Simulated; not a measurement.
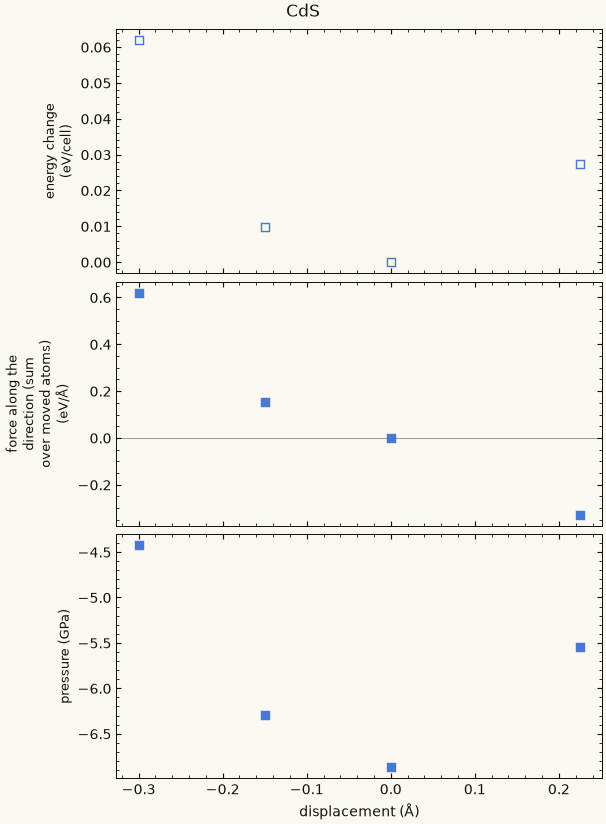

The picture above shows the energy change, force along the direction (sum over moved atoms) and pressure against displacement for CdS, space group Fm-3m (No. 225).

Starting cell:
```yaml
crystal:
  lattice:
    - [0.00000, 2.75324, 2.75324]
    - [2.75324, 0.00000, 2.75324]
    - [2.75324, 2.75324, 0.00000]
  atoms:
    - { symbol: Cd, position: [0.00000, 0.00000, 0.00000] }
    - { symbol: S, position: [0.50000, 0.50000, 0.50000] }
```

How it was computed, with an electronic-structure code: all atoms of one element of a crystal moved along a line, all else fixed, by plane-wave density functional theory with PAW datasets, free energies less that of the undisturbed cell, pressure positive in compression; scalar-relativistic. Level: LDA, no spin polarisation.

wave cutoff 420 eV; k mesh 16×16×16; occupations Gaussian; smearing width 0.15 eV; k shift (0, 0, 0) (mesh steps); start as given; moved element Cd; direction (1, 0, 0) (Cartesian unit vector).

Q: Is the starting structure at a minimum along this coordinate?

A: Yes: the energy rises on both sides of the starting structure, which is therefore a minimum along this path.

Q: How does the force along the direction (sum over moved atoms) vary with displacement?

A: It falls from 0.6196 eV/Å at displacement −0.300 Å to −0.3280 eV/Å at 0.225 Å, and changes sign near 0.00 Å.

Q: Read off the course of the pressure.

A: It goes from −4.427 GPa at displacement −0.300 Å to −5.547 GPa at 0.225 Å, not monotonically, with a low of −6.870 GPa at 0.000 Å.

Caveats: reference crystal is not relaxed.

Cost: 4 of the runs behind this (LDA single point; inputs of 2 atoms) needed 3.1 to 11 s of wall time each, on one thread (processor not recorded). Launch command: `dft run input.yaml --threads 1 --pin off --max-ram 1228MiB --backend cpu --events-out ev --progress --plain --runs-dir out`. The program was a development build.
